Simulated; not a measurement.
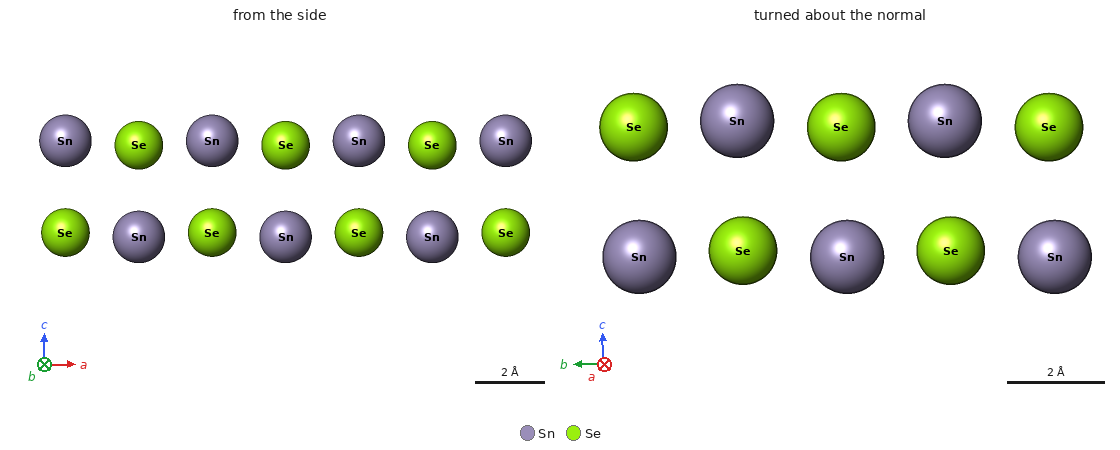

A spheres-only picture of a periodic sheet, seen from the side and turned about the normal. The surface normal points up in side views; the vacuum is left out. 3×2 cells are drawn in the plane, with atoms at the edges repeated.

The cell holds 2 Sn, 2 Se.

Which elements lie outermost on each side?

The top face ends in Se and Sn, the bottom face in Se and Sn. The two faces are alike.

Estimate the thickness.

About 2.8 Å from the lowest to the highest atom.

What is the order of the atomic planes, starting from the top?

Two planes: SnSe / SnSe.

Origin of the cell: a structure listed in the Materials Project. The cell was then strained or its atoms displaced on purpose. It was run through an electronic-structure code as a DFT input.

The LDA single point behind this (4 atoms in its input) took 11 s of wall time on one thread (processor not recorded). The program was a development build.
